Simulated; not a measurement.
Given this structure:

```yaml
crystal:
  lattice:
    - [3.91292, 0.00000, 0.00000]
    - [0.00000, 3.72180, 0.00000]
    - [0.00000, 0.00000, 4.27896]
  atoms:
    - { symbol: Ti, position: [0.00000, 0.50000, 0.54484] }
    - { symbol: Si, position: [0.50000, 0.50000, 0.05666] }
    - { symbol: Ti, position: [0.00000, 0.00000, 0.04484] }
    - { symbol: Si, position: [0.50000, 0.00000, 0.55666] }
```

Question: What does this file describe?

Answer: It has the composition TiSi. The space group is Amm2 (No. 38); the lattice is base-centred orthorhombic. It has 4 atoms to the cell (2 Ti, 2 Si). The Ti atoms are each bonded to eight Si and four Ti in a distorted cuboctahedral arrangement (2.70 to 2.94 Å to Si, 2.84 Å to Ti). Si is surrounded by eight Ti in a distorted cubic arrangement at 2.70 to 2.94 Å. The bonds build a three-dimensional framework.

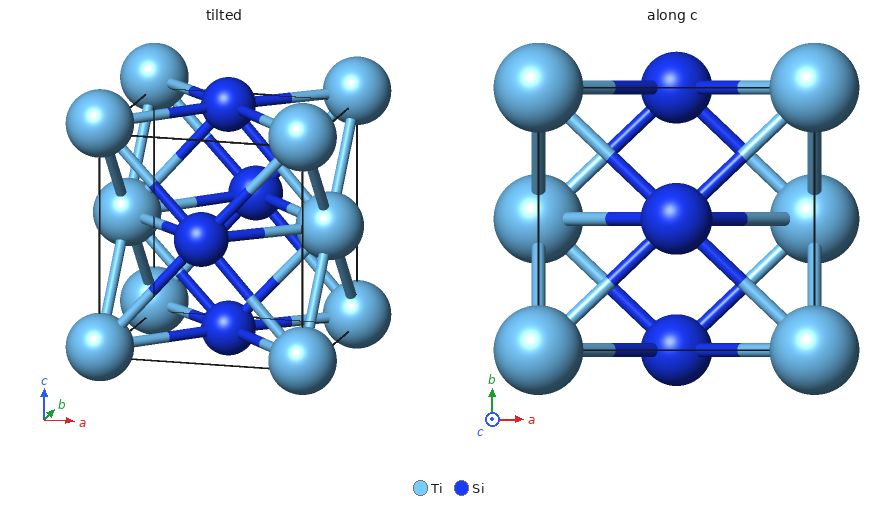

Structure drawing (ball-and-stick), viewed slightly off an axis and along the c axis. The conventional unit cell is drawn as a box.

The starting point was a structure listed in the Materials Project. The cell was then strained or its atoms displaced on purpose. It was run through an electronic-structure code as a DFT input.

At this level of theory the cell isn't at rest (stretched, at -15 GPa), so its distances can differ from those at equilibrium, the more so the softer the solid.

Run time: the LDA single point behind this (2 atoms in its input) took 39 s of wall time on one thread (processor not recorded). Command: `dft run input.yaml --threads 1 --pin off --max-ram 1228MiB --backend cpu --events-out ev --progress --plain --runs-dir out`. The program was a development build.
